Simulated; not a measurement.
**Run report: Zr18O7, single-point calculation (part 1 of 2)**

Zr18O7 (slab, 25 atoms in the cell), computed with DFT PBE, scalar-relativistic, plane waves, PAW, no spin polarisation.

The structure derives from an entry of the Crystallography Open Database. It belongs to a series of runs on one base structure; here: (0 0 1) slab cut from the bulk. Figures and captions count atoms from 1; the log counts them from 0 in places.

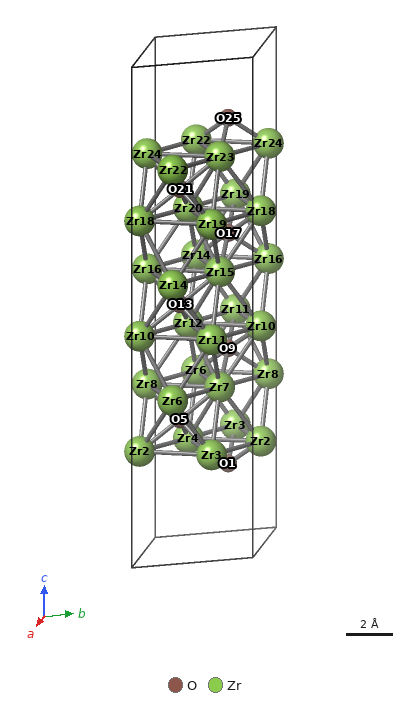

Fig. 1: The input geometry (ball-and-stick view of the cell of the calculation, with the vacuum cut short, seen slightly off an axis; atoms are numbered from 1 in the order of the input). An atom can appear more than once, as a periodic image. Near neighbours in the periodic cell (some may lie outside the picture): O has 3 Zr at 2.28 Å; Zr has 2 O at 2.28 Å and 9 Zr at 3.18 to 3.32 Å; O has 6 Zr at 2.28 Å; Zr has 2 O at 2.28 Å and 12 Zr at 3.18 to 3.32 Å.

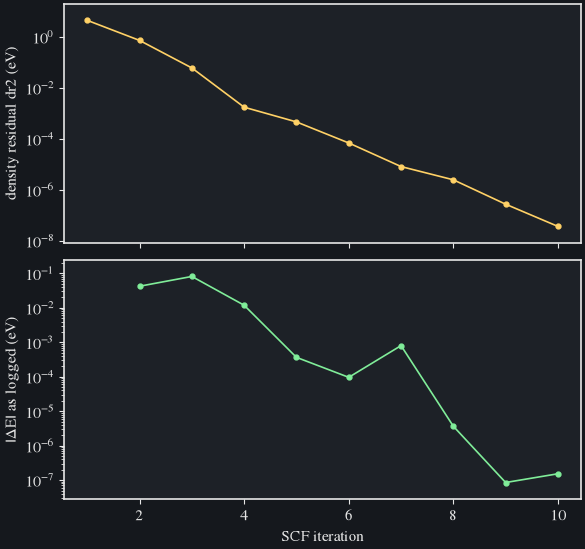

Fig. 2: Convergence of the self-consistent field: density residual dr2 and size of the energy change against the SCF iteration. The residual falls at every step.

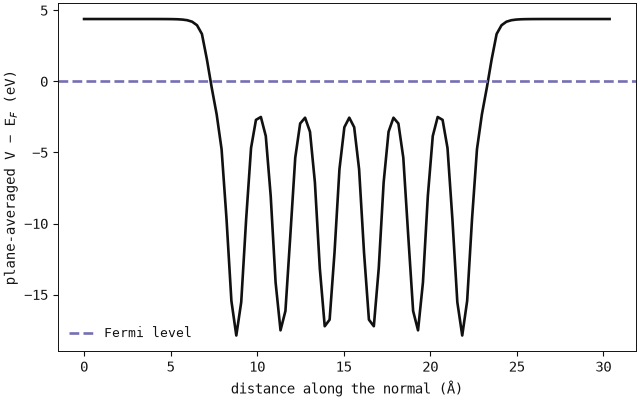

Fig. 3: Plane average of the electrostatic potential energy of an electron across the cell, from the Fermi level. The vacuum level lies 4.39 eV above the Fermi level.

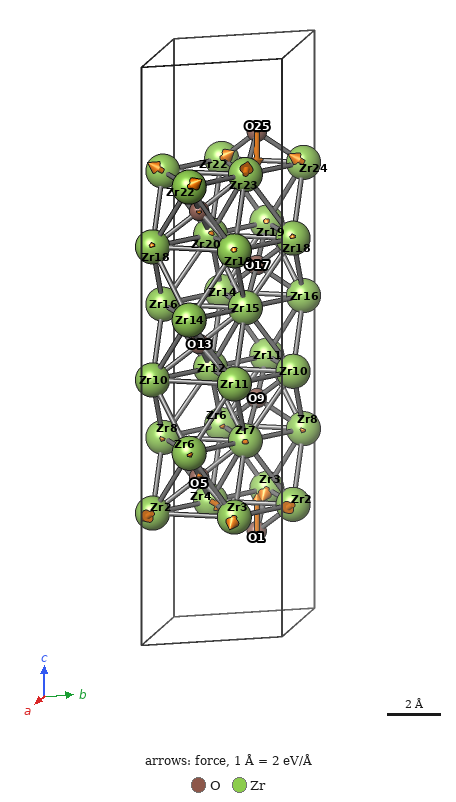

Fig. 4: Forces on the atoms as orange arrows (ball-and-stick view of the cell of the calculation, with the vacuum cut short, seen slightly off an axis; atoms are numbered from 1 in the order of the input); the smallest are left out. The largest act on O1, O25 (3.06 eV/Å); Zr2, Zr3, Zr4, Zr22, Zr23, Zr24 (1.55 eV/Å). The geometry is not a stationary point of this energy.

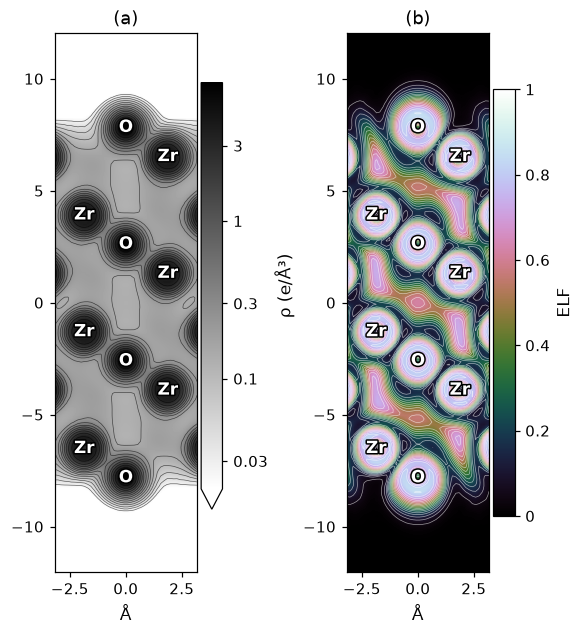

Fig. 5: (a) valence pseudo-density; (b) electron localisation function on the (100) plane of the calculation cell, a cut from vacuum to vacuum. Atoms in the plane: O and Zr. Zr–O (2.28 Å): the density is about 0.46 e/Å³ at the midpoint; the ELF peaks at about 0.80 in the valence shell of O, 0.6 Å from its nucleus, and drops to about 0.20 between the two atoms; no shared pair; the contact is polar. The density dies away to nearly zero in the vacuum. The strong features right at Zr lie inside the PAW spheres (semicore, d or f shells) and say nothing about bonding. The plotted fields are those of the smooth pseudo-waves, so they aren't physical inside the PAW spheres.

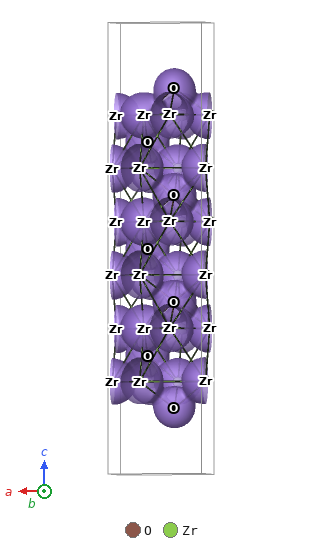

Fig. 6: Isosurface of the valence charge density (pseudo) at 0.3 e/Å³ (purple), seen at an oblique angle. Sticks mark near contacts. At this value the density is joined into sheets; it holds about 80 % of the electrons treated as valence (semicore included). It is pinched off along the Zr–Zr (3.18 Å), Zr–Zr (3.23 Å) and Zr–Zr (3.32 Å) contacts. On the grid the lowest density along these lines, outside the cores, is 0.46 e/Å³ (Zr–O, 2.28 Å), 0.17 e/Å³ (Zr–Zr, 3.18 Å), 0.16 e/Å³ (Zr–Zr, 3.23 Å) and 0.17 e/Å³ (Zr–Zr, 3.32 Å).

These pictures come from the run below.

### Input
```yaml
crystal:
  lattice:
    - [5.650312604, 0.0, 0.0]
    - [-2.825156302, 4.8933142544, 0.0]
    - [0.0, 0.0, 30.6460554638]
  atoms:
    - { symbol: O, position: [0.3333333333, 0.6666666667, 0.2447297013] }
    - { symbol: Zr, position: [0.6606306426, 0.0, 0.2872747511] }
    - { symbol: Zr, position: [0.0, 0.6606306426, 0.2872747511] }
    - { symbol: Zr, position: [0.3393693574, 0.3393693574, 0.2872747511] }
    - { symbol: O, position: [0.6666666667, 0.3333333333, 0.3298198009] }
    - { symbol: Zr, position: [0.0, 0.3393693574, 0.3723648507] }
    - { symbol: Zr, position: [0.6606306426, 0.6606306426, 0.3723648507] }
    - { symbol: Zr, position: [0.3393693574, 0.0, 0.3723648507] }
    - { symbol: O, position: [0.3333333333, 0.6666666667, 0.4149099004] }
    - { symbol: Zr, position: [0.6606306426, 0.0, 0.4574549502] }
    - { symbol: Zr, position: [0.0, 0.6606306426, 0.4574549502] }
    - { symbol: Zr, position: [0.3393693574, 0.3393693574, 0.4574549502] }
    - { symbol: O, position: [0.6666666667, 0.3333333333, 0.5] }
    - { symbol: Zr, position: [0.0, 0.3393693574, 0.5425450498] }
    - { symbol: Zr, position: [0.6606306426, 0.6606306426, 0.5425450498] }
    - { symbol: Zr, position: [0.3393693574, 0.0, 0.5425450498] }
    - { symbol: O, position: [0.3333333333, 0.6666666667, 0.5850900996] }
    - { symbol: Zr, position: [0.6606306426, 0.0, 0.6276351493] }
    - { symbol: Zr, position: [0.0, 0.6606306426, 0.6276351493] }
    - { symbol: Zr, position: [0.3393693574, 0.3393693574, 0.6276351493] }
    - { symbol: O, position: [0.6666666667, 0.3333333333, 0.6701801991] }
    - { symbol: Zr, position: [0.0, 0.3393693574, 0.7127252489] }
    - { symbol: Zr, position: [0.6606306426, 0.6606306426, 0.7127252489] }
    - { symbol: Zr, position: [0.3393693574, 0.0, 0.7127252489] }
    - { symbol: O, position: [0.3333333333, 0.6666666667, 0.7552702987] }
basis:
  ecutwfc: 420
kpoints:
  mp_grid: { grid: [6, 6, 1] }
hamiltonian:
  xc: pbe
scf:
  occupations: { method: gaussian, width: 0.1 }
output:
  forces: true
  stress: true
  eigenvalues: true
  write_density: true
  write_potential: true
  elf: true
  volumetric_format: npy
efield:
  axis: 3
  dipole_correction: true
  ramp_width: 0.04
```

Launched with:
```bash
dft run input.yaml --threads 4 --pin off --max-ram 10240MiB --backend cpu --events-out ev --progress --plain --runs-dir out
```

### Output
```
Engine: dft, x86_64-unknown-linux-gnu
Pseudopotentials: kind: paw
Pseudopotential: O, paw, valence charge 6, recommended cutoff 420 eV (normal), O.paw
Pseudopotential: Zr, paw, valence charge 12, recommended cutoff 420 eV (normal), Zr.paw
Functional definition: PBE
  parameter kappa = 0.804
  parameter beta = 0.06672455060314922
  exchange = pbe_x(kappa = kappa, mu = beta*pi^2/3)
  correlation = pbe_c(beta = beta)
Crystal: 25 atoms, lattice volume = 847.325 Å³
Basis set: ecut = 420 eV, 16615 PW (Γ), exchange–correlation on 80×80×432 points (8 copies of the dense FFT grid, shifted against one another)
Bands: 155, of which v1, the nominal top of the filled ones, is band 129 counted from 1 (128 counted from 0)
Symmetry: 3 space group operations
k-points: 8 of 36 (time reversal used)
Non-local potential: O, projectors of the file, l = 0: 2, l = 1: 2, l = 2: 1
Non-local potential: Zr, projectors of the file, l = 0: 3, l = 1: 2, l = 2: 2, l = 3: 2
PAW form: soft (Blöchl's): semilocal exchange-correlation on the pseudo side does not see the compensation charge
PAW one-centre angular grid: O, 110 points (default); XC on 64 Gauss nodes
PAW one-centre angular grid: Zr, 590 points (default); XC on 64 Gauss nodes
Initial density: superposition of atomic densities (neutral atoms: chi_scale 0, normalization atom), corrected by the library's trained network
Initial wavefunctions: pseudopotential atomic-orbital guess
Functional: x = pbe(κ = 0.804, μ = 0.2195149727645171), c = pbe(β = 0.06672455060314922)
```

The PBE single point behind this (25 atoms in its input) took 30 s of wall time on 4 threads of Intel Xeon Platinum 8488C (Sapphire Rapids), with a peak memory of 2.9 GiB. The host was shared, so the time is rough. The program was a development build.
